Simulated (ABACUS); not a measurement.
# KI: single-point calculation at one volume of an equation of state (part 2 of 2)

Continued. System: KI (Pm-3m, 2 atoms in the cell). Method: Kohn-Sham DFT of a periodic cell, PBE, PseudoDojo NC SR 0.4.1 PBE standard, no spin polarisation (ABACUS 3.10.1); cutoff 1360.57 eV, 6×6×6 k-mesh, fermi-dirac of 0.05 eV. The structure derives from a Materials Project entry. It belongs to a series of runs on one base structure; here: volume scaled by 0.94. The settings are looser than a standard set-up, so the numbers are not reference values.

Geometry of the input (Å; fractional positions):
```
4.2036  0.0000  0.0000
0.0000  4.2036  0.0000
0.0000  0.0000  4.2036
I  0.5000  0.5000  0.5000
K  0.0000  0.0000  0.0000
```

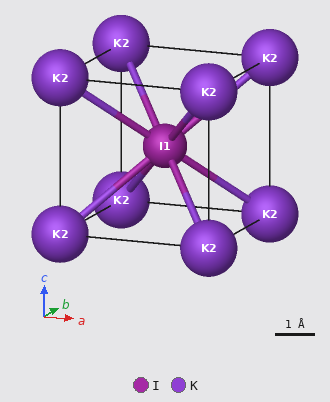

**Figure 1.** The input geometry (ball-and-stick view of the cell of the calculation, seen slightly off an axis; atoms are numbered from 1 in the order of the input).

**Log, continued**
```
----------------------------------------------------------
     Energy           Rydberg                 eV
----------------------------------------------------------
 E_KohnSham     -86.1313769471       -1171.8775030668
 E_Harris       -86.2203283938       -1173.0877495866
 E_Fermi        0.4509762226         6.1358462894
----------------------------------------------------------

 LCAO ALGORITHM --------------- ION=   1  ELEC=   3--------------------------------

 Density error is 0.00404269535503
----------------------------------------------------------
     Energy           Rydberg                 eV
----------------------------------------------------------
 E_KohnSham     -86.1321942323       -1171.8886228014
 E_Harris       -86.1706776405       -1172.4122164316
 E_Fermi        0.4355365554         5.9257788410
----------------------------------------------------------

 LCAO ALGORITHM --------------- ION=   1  ELEC=   4--------------------------------

 Density error is 0.000390435622312
----------------------------------------------------------
     Energy           Rydberg                 eV
----------------------------------------------------------
 E_KohnSham     -86.1322022173       -1171.8887314431
 E_Harris       -86.1369904536       -1171.9538787401
 E_Fermi        0.4321134574         5.8792052030
----------------------------------------------------------

 LCAO ALGORITHM --------------- ION=   1  ELEC=   5--------------------------------

 Density error is 0.000125005317138
----------------------------------------------------------
     Energy           Rydberg                 eV
----------------------------------------------------------
 E_KohnSham     -86.1322023974       -1171.8887338935
 E_Harris       -86.1320814564       -1171.8870884070
 E_Fermi        0.4315883156         5.8720602823
----------------------------------------------------------

 LCAO ALGORITHM --------------- ION=   1  ELEC=   6--------------------------------

 Density error is 3.1019830343e-06
----------------------------------------------------------
     Energy           Rydberg                 eV
----------------------------------------------------------
 E_KohnSham     -86.1322024194       -1171.8887341928
 E_Harris       -86.1322138003       -1171.8888890378
 E_Fermi        0.4316623116         5.8730670501
----------------------------------------------------------

 LCAO ALGORITHM --------------- ION=   1  ELEC=   7--------------------------------

 Density error is 1.47445873504e-07
----------------------------------------------------------
     Energy           Rydberg                 eV
----------------------------------------------------------
 E_KohnSham     -86.1322024194       -1171.8887341928
 E_Harris       -86.1322026436       -1171.8887372441
 E_Fermi        0.4316628736         5.8730746954
----------------------------------------------------------

 LCAO ALGORITHM --------------- ION=   1  ELEC=   8--------------------------------

 Density error is 1.03923813842e-07
----------------------------------------------------------
     Energy           Rydberg                 eV
----------------------------------------------------------
 E_KohnSham     -86.1322024194       -1171.8887341928
 E_Harris       -86.1322025425       -1171.8887358681
 E_Fermi        0.4316628140         5.8730738856
----------------------------------------------------------

 LCAO ALGORITHM --------------- ION=   1  ELEC=   9--------------------------------

 Density error is 4.71759921014e-09
----------------------------------------------------------
     Energy           Rydberg                 eV
----------------------------------------------------------
 E_KohnSham     -86.1322024194       -1171.8887341928
 E_KS(sigma->0) -86.1322024194       -1171.8887341928
 E_Harris       -86.1322024129       -1171.8887341045
 E_band         -7.8029493932        -106.1645729527
 E_one_elec     -22.6466108757       -308.1229482984
 E_Hartree      16.6892148386        227.0684169506
 E_xc           -21.0215432779       -286.0127693324
 E_Ewald        -59.1532631044       -804.8214335125
 E_entropy(-TS) -0.0000000000        -0.0000000000
 E_descf        0.0000000000         0.0000000000
 E_exx          0.0000000000         0.0000000000
 E_Fermi        0.4316628560         5.8730744560
----------------------------------------------------------

 charge density convergence is achieved
 final etot is -1171.8887342 eV
 EFERMI = 5.873074456 eV

 STATE ENERGY(eV) AND OCCUPATIONS    NSPIN == 1
 1/20 kpoint (Cartesian) = 0.0000 0.0000 0.0000 (2100 pws)
       1       -26.3867     0.00925926
       2       -9.82361     0.00925926
       3       -9.82361     0.00925926
       4       -9.82361     0.00925926
       5       -6.82719     0.00925926
       6        3.96689     0.00925926
       7        3.96689     0.00925926
       8        3.96689     0.00925926
       9        7.73331    6.43861e-19

 2/20 kpoint (Cartesian) = 0.039649 0.0000 0.0000 (2120 pws)
       1       -26.3852      0.0555556
       2       -9.86471      0.0555556
       3       -9.82014      0.0555556
       4       -9.82014      0.0555556
       5       -6.73541      0.0555556
       6        3.20541      0.0555556
       7        4.00152      0.0555556
       8        4.00152      0.0555556
       9        8.48670    1.10427e-24

 3/20 kpoint (Cartesian) = 0.079297 0.0000 0.0000 (2129 pws)
       1       -26.3822      0.0555556
       2       -9.94295      0.0555556
       3       -9.81317      0.0555556
       4       -9.81317      0.0555556
       5       -6.53048      0.0555556
       6        2.04019      0.0555556
       7        4.07194      0.0555556
       8        4.07194      0.0555556
       9        10.1589    3.30150e-39

 4/20 kpoint (Cartesian) = 0.11895 0.0000 0.0000 (2128 pws)
       1       -26.3807      0.0277778
       2       -9.97976      0.0277778
       3       -9.80968      0.0277778
       4       -9.80968      0.0277778
       5       -6.40060      0.0277778
       6        1.51005      0.0277778
       7        4.10775      0.0277778
       8        4.10775      0.0277778
       9        11.7838    1.27111e-53

 5/20 kpoint (Cartesian) = 0.039649 0.039649 0.0000 (2124 pws)
       1       -26.3837       0.111111
       2       -9.86783       0.111111
       3       -9.84810       0.111111
       4       -9.81694       0.111111
       5       -6.65920       0.111111
       6        3.10094       0.111111
       7        3.50992       0.111111
       8        4.04397       0.111111
       9        9.06098    2.26980e-29

 6/20 kpoint (Cartesian) = 0.079297 0.039649 0.0000 (2125 pws)
       1       -26.3807       0.222222
       2       -9.93177       0.222222
       3       -9.84363       0.222222
       4       -9.81052       0.222222
       5       -6.48778       0.222222
       6        2.15918       0.222222
       7        3.53360       0.222222
       8        4.13047       0.222222
       9        10.3036    7.30239e-40

[... levels at 14 further k points ...]

 correction force for each atom along direction 1 is 4.79228e-15
 correction force for each atom along direction 2 is 3.68650e-16
 correction force for each atom along direction 3 is 6.57206e-15
------------------------------------------------------------------------------------------
 TOTAL-FORCE (eV/Angstrom)
------------------------------------------------------------------------------------------
                        I1         0.0000000000         0.0000000000         0.0000000000
                        K1         0.0000000000         0.0000000000         0.0000000000
------------------------------------------------------------------------------------------

----------------------------------------------------------------
 TOTAL-STRESS (KBAR)
----------------------------------------------------------------
        30.6738752480         0.0000000000        -0.0000000000
         0.0000000000        30.6738752480         0.0000000000
         0.0000000000         0.0000000000        30.6738752480
----------------------------------------------------------------
 TOTAL-PRESSURE: 30.673875 KBAR

 --------------------------------------------
 !FINAL_ETOT_IS -1171.8887341928027581 eV
 --------------------------------------------
```

**Standard output**
```
ABACUS v3.10.1

               Atomic-orbital Based Ab-initio Computation at UStc

%%%%%%%%%%%%%%%%%%%%%%%%%%%%%%%%%%%%%%%%%%%%%%%%%%%%%%%%%%%%%%%%%%%%%%%%%%%%%%%%%%%%%%%%%%%%%%%%%%%%%%%%%
 Warning: the number of valence electrons in pseudopotential > 1 for K: [Ar] 4s1
 Pseudopotentials with additional electrons can yield (more) accurate outcomes, but may be less efficient.
 If you're confident that your chosen pseudopotential is appropriate, you can safely ignore this warning.
%%%%%%%%%%%%%%%%%%%%%%%%%%%%%%%%%%%%%%%%%%%%%%%%%%%%%%%%%%%%%%%%%%%%%%%%%%%%%%%%%%%%%%%%%%%%%%%%%%%%%%%%%

 UNIFORM GRID DIM        : 54 * 54 * 54
 UNIFORM GRID DIM(BIG)   : 27 * 27 * 27
 ---------------------------------------------------------
 Self-consistent calculations for electrons
 ---------------------------------------------------------
 SPIN    KPOINTS         PROCESSORS  THREADS     NBASE
 1       20              4           4           9
 ---------------------------------------------------------
 Use Systematically Improvable Atomic bases
 ---------------------------------------------------------
 ELEMENT ORBITALS        NBASE       NATOM       XC
 I       1s1p-8au        4           1
 K       2s1p-10au       5           1
 ---------------------------------------------------------
 Initial plane wave basis and FFT box
 ---------------------------------------------------------
 -------------------------------------------
 SELF-CONSISTENT :
 -------------------------------------------
 START CHARGE      : atomic
 ITER       ETOT/eV          EDIFF/eV         DRHO     TIME/s
 GE1     -1.17193393e+03   0.00000000e+00   6.8767e-02   0.21
 Returing early from merge_systems (na1==1 .or. na1==2)
 Returing early from merge_systems (na1==1 .or. na1==2)
 Returing early from merge_systems (na1==1 .or. na1==2)
 Returing early from merge_systems (na1==1 .or. na1==2)
 GE2     -1.17187750e+03   5.64251492e-02   2.6760e-02   0.20
 GE3     -1.17188862e+03  -1.11197345e-02   4.0427e-03   0.20
 GE4     -1.17188873e+03  -1.08641705e-04   3.9044e-04   0.20
 GE5     -1.17188873e+03  -2.45043825e-06   1.2501e-04   0.20
 GE6     -1.17188873e+03  -2.99279074e-07   3.1020e-06   0.20
 GE7     -1.17188873e+03  -1.60479336e-11   1.4745e-07   0.20
 GE8     -1.17188873e+03  -4.83371494e-12   1.0392e-07   0.20
 GE9     -1.17188873e+03   0.00000000e+00   4.7176e-09   0.20
----------------------------------------------------------------
 TOTAL-STRESS (KBAR)
----------------------------------------------------------------
        30.6738752480         0.0000000000        -0.0000000000
         0.0000000000        30.6738752480         0.0000000000
         0.0000000000         0.0000000000        30.6738752480
----------------------------------------------------------------
 TOTAL-PRESSURE: 30.673875 KBAR
```

**File mulliken.txt**
```
 0
CALCULATE THE MULLIkEN ANALYSIS FOR EACH ATOM
 Total charge:	16
Decomposed Mulliken populations
0                              Zeta of I              Spin 1
s                                      0              1.9689
SUM OVER M+Zeta                                       1.9689

pz                                     0              1.9827
px                                     0              1.7605
py                                     0              1.9436
SUM OVER M                                            5.6868
SUM OVER M+Zeta                                       5.6868

SUM OVER M+Zeta+L                                     7.6557

Total Charge on atom:                  I              7.6557


1                              Zeta of K              Spin 1
s                                      0              2.0002
s                                      1              0.3442
SUM OVER M+Zeta                                       2.3444

pz                                     0              1.9998
px                                     0              1.9999
py                                     0              2.0002
SUM OVER M                                            5.9999
SUM OVER M+Zeta                                       5.9999

SUM OVER M+Zeta+L                                     8.3443

Total Charge on atom:                  K              8.3443
```

**Results in brief**

- outcome: converged
- space group (tolerance 0.01 Å): Pm-3m (221)
- electrons treated: 16
- free energy: −1171.8887 eV
- Fermi energy: 5.873 eV
- gap on the k-point mesh: 3.35 eV
- pressure: 3.07 GPa
- largest force (length of the vector): under 0.001 eV/Å
- wall time: 2.5 s (CPU time 9.8 s)
- peak memory: 0.44 GiB

**Notes**

Settings noted for this run: volume scaled by 0.94. The settings depart from the standard set-up of this series, which can bear on the numbers. Points of doubt noted for this run: home made orbitals.

Hardware: 4 MPI ranks of Intel Xeon 6975P-C (Granite Rapids). The host was shared with other jobs.
